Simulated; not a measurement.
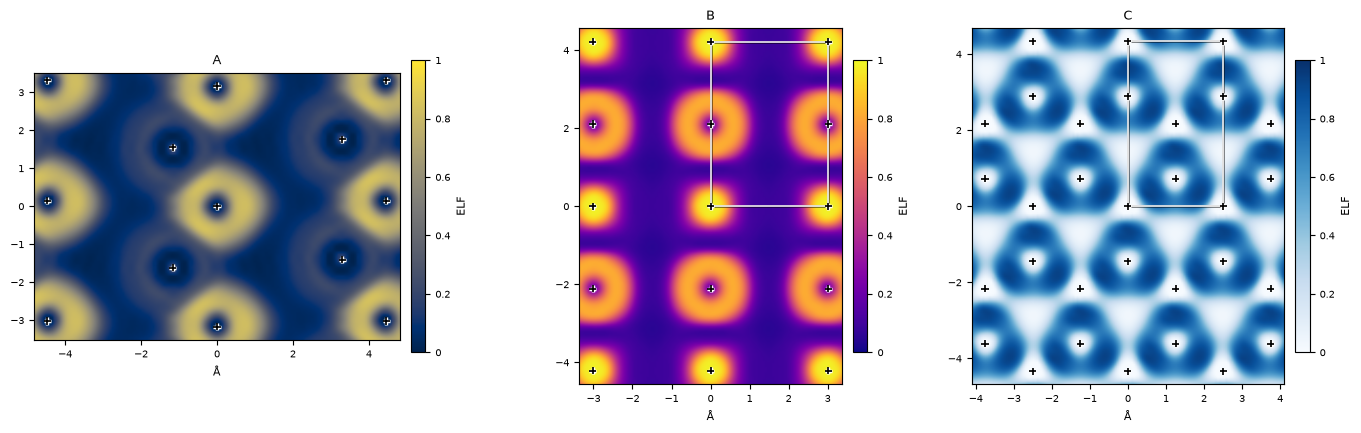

The ELF of 3 systems, each on a plane through atoms (crosses mark nuclei in the plane).

The calculation used DFT PBE, scalar-relativistic, plane waves, PAW.

System 1: BN, the (010) plane of the conventional cell. Space group Fmm2; a cell that goes back to a database of computed crystals (as listed there, or changed since), not necessarily the ambient phase; computed pressure about 3 GPa in this cell.

System 2: CoO, the (100) plane of the conventional cell. Space group I4/mmm; spin-polarised.

```
Co O
1.0
     3.01600    0.00000    0.00000
     0.00000    3.01600    0.00000
     0.00000    0.00000    4.21450
Co O
2 2
Direct
  0.00000 0.00000 0.00000
  0.50000 0.50000 0.50000
  0.00000 0.00000 0.50000
  0.50000 0.50000 0.00000
```

System 3: AlGaN2, the (110) plane of the conventional cell. Space group C222₁; a cell that goes back to a database of computed crystals (as listed there, or changed since), not necessarily the ambient phase; not relaxed (largest force 0.9 eV/Å).

```
Al Ga N
1.0
     3.16827   -3.16827    0.00000
     3.16827    3.16827    0.00000
     0.00000    0.00000    8.92628
Al Ga N
4 4 8
Direct
  0.49563 0.00000 0.00000
  0.99563 0.50000 0.00000
  0.50437 0.00000 0.50000
  0.00437 0.50000 0.50000
  0.50000 0.46652 0.25000
  0.00000 0.96652 0.25000
  0.00000 0.03348 0.75000
  0.50000 0.53348 0.75000
  0.23878 0.23785 0.11914
  0.73878 0.73785 0.11914
  0.26122 0.26215 0.61914
  0.76122 0.76215 0.61914
  0.73878 0.26215 0.88086
  0.23878 0.76215 0.88086
  0.76122 0.23785 0.38086
  0.26122 0.73785 0.38086
```

### Match each panel to its system.

Panel A is system 3, AlGaN2: the plane holds Ga and N. Ga–N (1.95 Å): the ELF peaks at about 0.85 in the valence shell of N, 0.7 Å from its nucleus, and is about 0.45 at the midpoint. Panel B is system 2, CoO: the plane holds Co and O. Co–O (2.11 Å): the ELF peaks at about 0.80 in the valence shell of O, 0.6 Å from its nucleus, and is about 0.15 at the midpoint; no localised pair shows between them. Panel C is system 1, BN: the plane holds B and N. B–N (1.44 Å): the ELF peaks at about 0.95 between the atoms; a polar covalent bond.

Cost: 3 timed runs behind this (inputs of 2 to 8 atoms) needed 3.6 to 89 s of wall time each, on 1 to 2 threads of various Arm Neoverse and Intel Xeon processors. Launch command of the longest: `dft run input.yaml --threads 1 --pin off --max-ram 2560MiB --backend cpu --events-out ev --progress --plain --runs-dir out`. The hosts were shared, so the times are rough. The program was a development build.
